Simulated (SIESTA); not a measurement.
## A series of single points on NbW

System: NbW (Cmmm, 2 atoms in the cell).
Method: Kohn-Sham DFT of a periodic cell, LDA, PseudoDojo 0.4 standard, converted to PSML, no spin polarisation (SIESTA 5.4.2).

The 7 runs differ only in the geometry, by an even scaling of the cell at fixed fractional positions. The structure derives from a Materials Project entry.

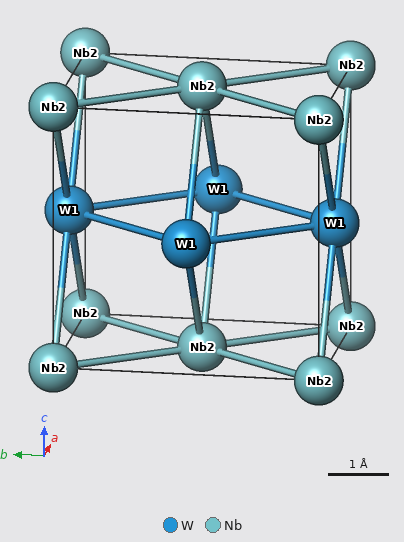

Figure 1. The structure of run 4 (ball-and-stick view of the cell 2 times as large as that of the calculation, set on its symmetry axes, seen at an oblique angle; atoms are numbered from 1 in the order of the input). An atom can appear more than once, as a periodic image.

**Input of run 4**
```
SystemName                      NbW
SystemLabel                     NbW
NumberOfSpecies                 2
NumberOfAtoms                   2
%block ChemicalSpeciesLabel
  1  74 W
  2  41 Nb
%endblock ChemicalSpeciesLabel

LatticeConstant                 1.0 Ang
%block LatticeVectors
     1.6174292500    -2.2736268592     0.0000000000
     1.6174292500     2.2736268592     0.0000000000
     0.0000000000     0.0000000000     4.5984946638
%endblock LatticeVectors
AtomicCoordinatesFormat         Fractional
%block AtomicCoordinatesAndAtomicSpecies
     0.5000000000     0.5000000000     0.5000000000  1  W
     0.0000000000     0.0000000000     0.0000000000  2  Nb
%endblock AtomicCoordinatesAndAtomicSpecies

%block kgrid.MonkhorstPack
   10   0   0  0.0
    0  10   0  0.0
    0   0   6  0.0
%endblock kgrid.MonkhorstPack
XC.Functional                   LDA
XC.Authors                      PW92
PAO.BasisSize                   DZP
PAO.EnergyShift                 0.003 Ry
Mesh.Cutoff                     800 Ry
OccupationFunction              FD
ElectronicTemperature           0.05 eV
MaxSCFIterations                120
SCF.MustConverge                false
SCF.Mixer.Method                Pulay
SCF.Mixer.Weight                0.25
SCF.Mixer.History               8
SCF.DM.Tolerance                5.0e-05
SCF.H.Tolerance                 1.0e-03 eV
WriteForces                     true
Charge.Mulliken                 end
%block PAO.Basis
  W 5
  n=5 0 2
    3.045 0.000
  n=6 0 2
    7.565 0.000
  n=5 1 2
    3.655 0.000
  n=6 1 1
    7.565
  n=5 2 2
    6.615 0.000
  Nb 5
  n=4 0 2
    3.366 0.000
  n=5 0 2
    9.041 0.000
  n=4 1 2
    3.905 0.000
  n=5 1 1
    9.041
  n=4 2 2
    7.312 0.000
%endblock PAO.Basis
```

Command:
```bash
siesta NbW.fdf > NbW.out 2>&1
```

Run 3 differs from it as follows:
```diff
-     1.6174292500    -2.2736268592     0.0000000000
-     1.6174292500     2.2736268592     0.0000000000
-     0.0000000000     0.0000000000     4.5984946638
+     1.6065736930    -2.2583671588     0.0000000000
+     1.6065736930     2.2583671588     0.0000000000
+     0.0000000000     0.0000000000     4.5676313536
```

**Results, with one run withheld**

| run | volume per atom (Å³) | free energy per atom, from the lowest run given (meV) | pressure (GPa) |
| --- | --- | --- | --- |
| 1 | 15.896 | 8.51 | 7.10 |
| 2 | 16.234 | 0.00 | 1.11 |
| 3 | 16.572 | ? | ? |
| 4 | 16.911 | 17.78 | −9.14 |
| 5 | 17.249 | 41.77 | −13.48 |
| 6 | 17.587 | 74.45 | −17.39 |
| 7 | 17.925 | 114.92 | −20.87 |

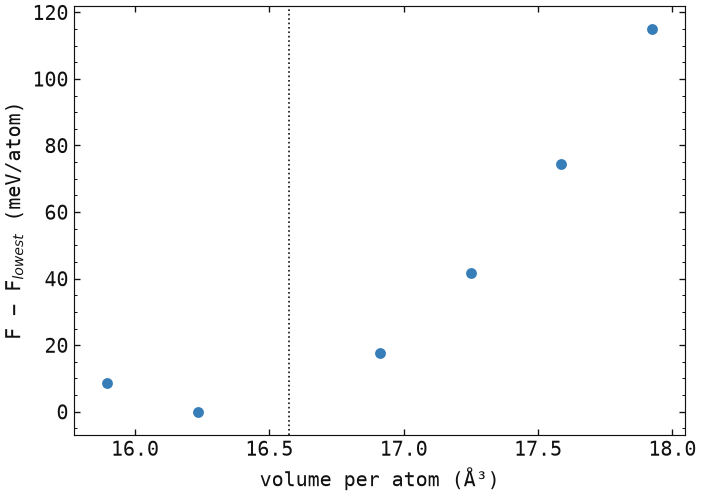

Figure 2. Free energy per atom of the runs given; the dotted line marks run 3.

What should run 3 give?

A cubic polynomial in V^(−2/3) (the Birch–Murnaghan form), fitted to the 6 runs given, misses them by at most 0.01 meV per atom. With x = V^(−2/3) − 0.15160 Å⁻², it reads F = 19.573 − 10005 x + 1.2604e+06 x² + 8.1079e+05 x³ (meV per atom). At run 3 it gives 3.47 meV per atom, and the run itself gives 3.49. The slope of the fit gives a pressure −dF/dV of −4.30 GPa there, and the run prints −4.30 GPa. The fit has its minimum at 16.300 Å³ per atom, where V d²F/dV² gives 269 GPa. Cell shape and fractional positions are held, so this is the stiffness under even scaling; the relaxed bulk modulus wasn't computed.

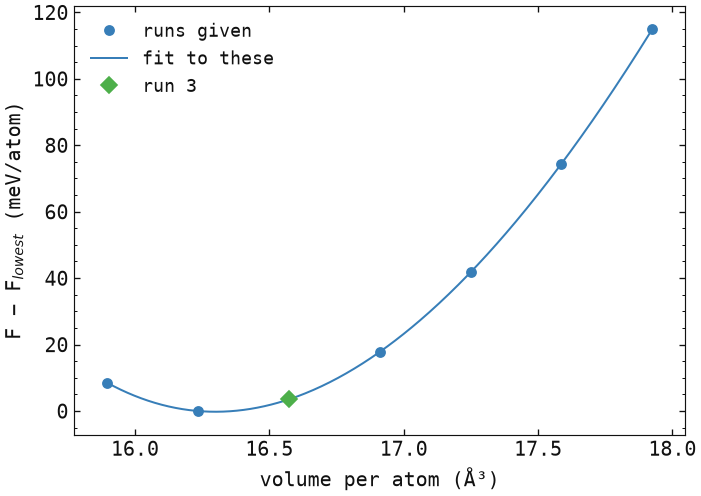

Figure 3. The fit and the withheld run.

**Some lines of the output (run 3)**
```
[...]
outcell: Cell volume (Ang**3)        :     33.1449
stepf: Fermi-Dirac step function
siesta: Etot    =     -3761.089318
siesta: FreeEng =     -3761.101065
        iscf     Eharris(eV)        E_KS(eV)     FreeEng(eV)     dDmax    Ef(eV) dHmax(eV)
siesta: E_KS(eV) =            -3761.9884
siesta: E_KS - E_eggbox =     -3761.9884
siesta: Etot    =     -3761.988425
siesta: FreeEng =     -3762.000153
siesta:         Fermi =      -5.797916
siesta: Cell volume =         33.144864 Ang**3
    Orbital volume contribution        =           2.964204 eV
```

Notes: Points of doubt noted for this run: mulliken charges of long orbitals. Spin–orbit coupling is left out, which matters for W. With a small basis of atomic orbitals these values can differ much from converged plane-wave results.

Run times: 7 timed runs behind this (LDA single point; inputs of 2 atoms) needed 81 to 97 s of wall time each (median 87 s), on one thread of Arm Neoverse V2. Launch command of the longest: `siesta < NbW.fdf > NbW.out 2>&1`. The hosts were shared with other jobs, which can slow a run.
